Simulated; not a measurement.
Here is a crystal structure:

```
Li Nb O
1.0
     2.90324    0.00000    0.00000
    -1.45162    2.51428    0.00000
     0.00000    0.00000   10.43525
Li Nb O
2 2 4
Direct
  0.00000 0.00000 0.00000
  0.00000 0.00000 0.50000
  0.33333 0.66667 0.75000
  0.66667 0.33333 0.25000
  0.33333 0.66667 0.12318
  0.33333 0.66667 0.37682
  0.66667 0.33333 0.62318
  0.66667 0.33333 0.87682
```

Question: Give a crystallographic description of this input.

Answer: The stoichiometry is LiNbO₂. The structure has P6_3/mmc (No. 194) symmetry and a primitive hexagonal lattice. Cell content: 2 Li, 2 Nb, 4 O, that is 2 formula units. Li is linked to six O in an octahedral arrangement at 2.11 Å. The coordination shell of Nb holds six Nb and six O (2.90 Å to Nb, 2.14 Å to O). About every O there are three Li and three Nb in an octahedral arrangement (2.11 Å to Li, 2.14 Å to Nb). With all bonds counted the structure is a three-dimensional framework. Leaving out the bonds to Li, what remains is NbO2 layers parallel to (001).

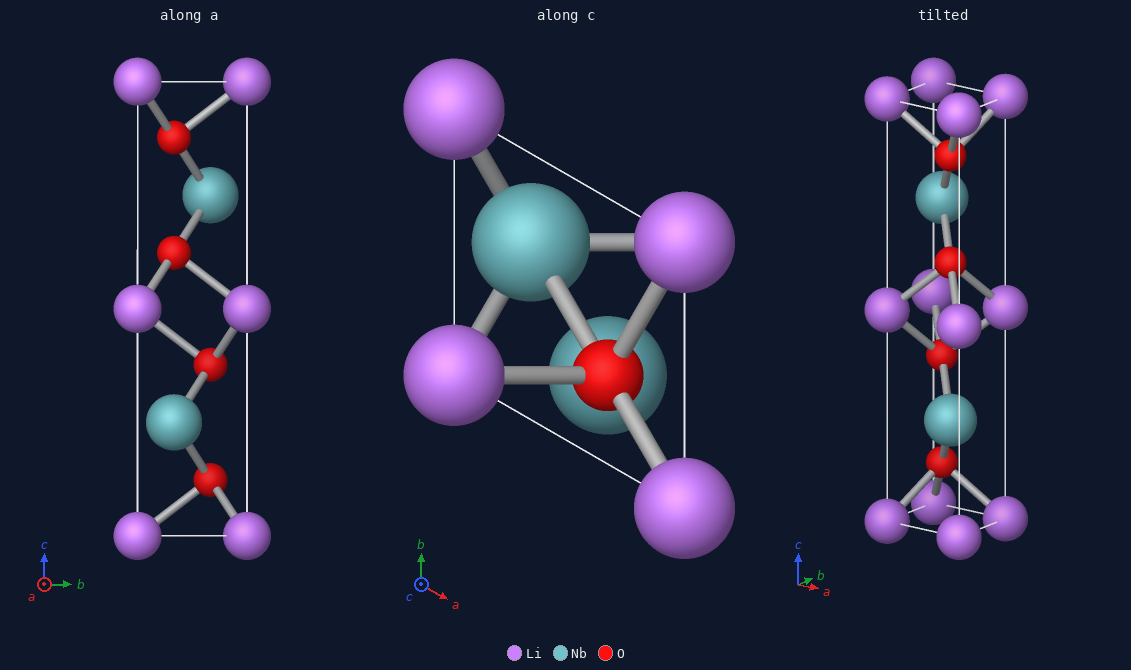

Ball-and-stick drawing of the structure, looking along the a axis, along the c axis and slightly off an axis. One conventional unit cell is framed, with atoms on its boundary repeated. Colours: lithium purple, niobium teal, oxygen red.

The starting point was a structure listed in the Materials Project. Earlier steps of the study may have refined or changed the cell and positions. The program was used for an electronic-structure calculation on it.

The PBE band structure behind this (8 atoms in its input) needed 2.8 s (wall time) on 4 threads of Intel Xeon 6975P-C (Granite Rapids), with a peak memory of 0.54 GiB. Launch command: `dft run input.yaml --threads 4 --pin off --max-ram 7372MiB --backend cpu --events-out ev --progress --plain --runs-dir out`. The host was shared, and the program was a development build.
